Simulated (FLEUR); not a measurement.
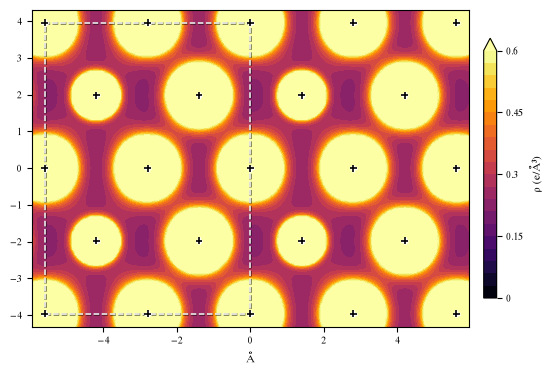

The electron density on a plane through atoms (crosses mark nuclei in the plane).

The calculation used Kohn-Sham DFT of a periodic cell, PBEsol, all-electron (FLEUR).

Candidates:
A. AlNi₃, a = 5.60 Å, b = 5.60 Å, c = 5.60 Å, α = 90.00°, β = 90.00°, γ = 90.00°. Space group Fm-3m; a cell that goes back to a database of computed crystals (as listed there, or changed since), not necessarily the ambient phase; spin-polarised.
B. LiF, a = 4.03 Å, b = 4.03 Å, c = 4.03 Å, α = 90.00°, β = 90.00°, γ = 90.00°. Space group Fm-3m.
C. KCl, a = 6.29 Å, b = 6.29 Å, c = 6.29 Å, α = 90.00°, β = 90.00°, γ = 90.00°. Space group Fm-3m.

### Which system is this?

Candidate A: AlNi₃ on the (110) plane of the conventional cell, which holds Ni and Al. Ni–Ni (2.43 Å): the density is about 0.35 e/Å³ at the midpoint. Al–Ni (2.43 Å): ρ is about 0.32 e/Å³ halfway, with its minimum of 0.28 e/Å³ about 0.9 Å from Al.

Wall-clock times: PBEsol single point (2 runs, 2 atoms), 14 to 66 s each; PBEsol band structure (4 atoms), 6.8 min. They ran on one thread of various Arm Neoverse processors. The times give a sense of scale, and aren't a controlled comparison. The hosts were shared with other jobs, which can slow a run.
